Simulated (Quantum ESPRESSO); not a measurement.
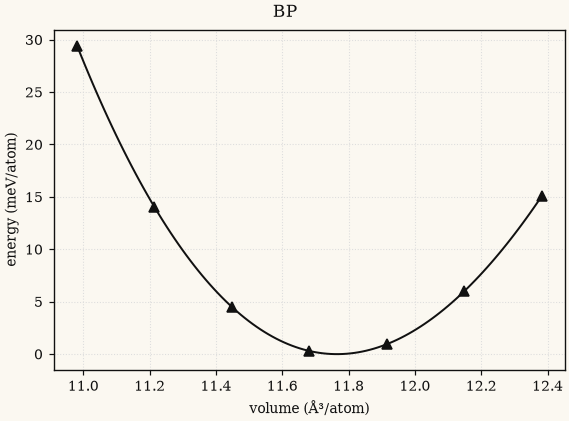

The figure shows the energy against volume for BP, space group F-43m (No. 216).

The given structure:
```yaml
crystal:
  lattice:
    - [0.00000, 2.26900, 2.26900]
    - [2.26900, 0.00000, 2.26900]
    - [2.26900, 2.26900, 0.00000]
  atoms:
    - { symbol: P, position: [0.75000, 0.75000, 0.75000] }
    - { symbol: B, position: [0.00000, 0.00000, 0.00000] }
```

Calculation (Quantum ESPRESSO 7.5): plane-wave DFT, no spin polarisation; energies at scaled volumes of the given cell, shape and fractions fixed, counted from the fit's minimum, third-order Birch-Murnaghan fit. Level: PBE.

```tsv
setting	value
k mesh	10×10×10
occupations	Fermi–Dirac
smearing width	0.05 eV
potentials	SSSP 1.3 efficiency PBE
wave cutoff	748.3 eV
density cutoff	5987 eV
```

This calculation gives: equilibrium volume 11.77 Å³/atom and bulk modulus 162 GPa.

Now B is replaced by Al on all its sites, which gives AlP in the same structure. The second calculation uses k mesh 8×8×8. What happens?

The equilibrium volume rises from 11.77 to 20.89 Å³/atom (+77 %) and the bulk modulus falls from 162 to 83 GPa (−49 %).

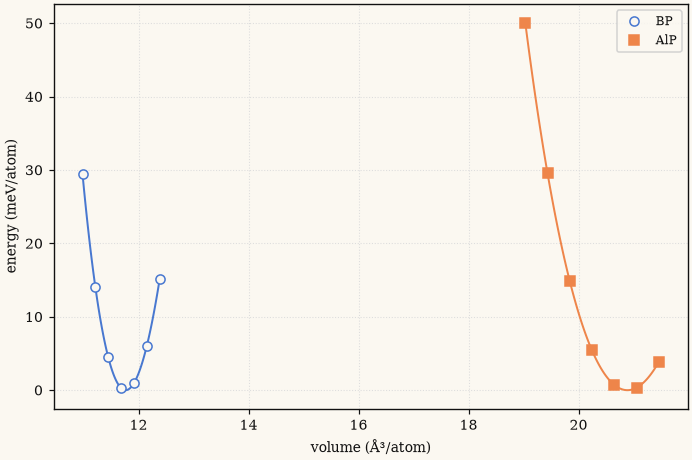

The two results together.

V0 and the bulk modulus come from third-order Birch–Murnaghan fits.

Cost: of two timed runs behind this (PBE equation of state; inputs of 2 atoms), the shorter took 72 s of wall time and the longer 2 min, on one thread of Intel Xeon 6975P-C (Granite Rapids) or Intel Xeon Platinum 8488C (Sapphire Rapids). Launch command: `OMP_NUM_THREADS=1 pw.x -in pw.in > pw.out`. The hosts were shared with other jobs.
